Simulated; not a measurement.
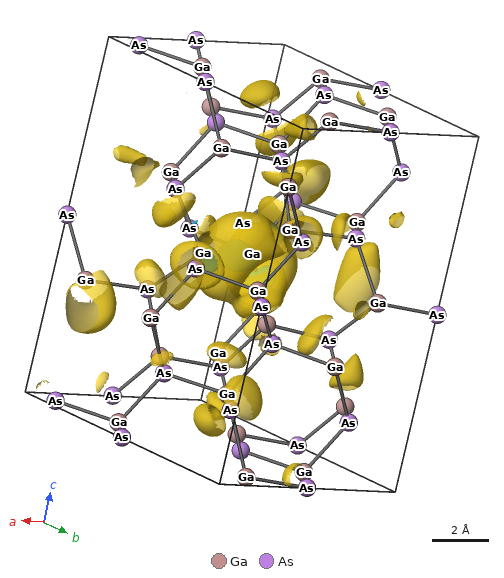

The picture shows: An arsenic vacancy in GaAs (48-site supercell, charge +1 at the neutral defect's positions). Change of density from the neutral defect, for each electron removed, positive where density is lost: yellow surfaces at +0.003 and cyan ones at −0.003 1/Å³, in the supercell (defect at the centre) seen at an oblique angle (the regions close to the nuclei are left out). Cores are masked to 0.8 Å (Ga) and 0.8 Å (As).

Host space group P6_3mc; k mesh 2×2×2, Gaussian smearing of 0.05 eV; spin-polarised; the charge is compensated by a uniform background, with no correction for the cell's size. The host cell comes from a database of computed structures, not from a measurement. The defect started at one place with small seeded moments; other sites and spin states weren't tried.

The calculation used an electronic-structure code, DFT PBE, scalar-relativistic, plane waves, PAW.

Core electrons are frozen (PAW), so the fields are smoothed inside the atomic spheres.

Q: Where does the charge come from or go?

A: The map is the change of the whole density, so it holds the host's screening as well as the carrier: about 10 % of it stands above the even share that like atoms far from the site hold, and about 15 % lies on the four atoms within 2.3 Å of the site, out of 47. Shares are sums over atomic cells sized by the Bader volumes. Neither charge state keeps a moment in this calculation; in the one with an odd electron count both spins share partly filled bands, which isn't shown to be the ground state. The neutral cell has no gap at its Fermi level: its highest electrons sit in a partly filled band, so moments needn't be whole; PBE's narrow gaps, its spreading of carriers and the small cell can add to this.

Run times: 6.9 min (charged defect), 49 s (perfect supercell) and 7.5 min (neutral defect), on 8 threads of Arm Neoverse N1 (shared host).
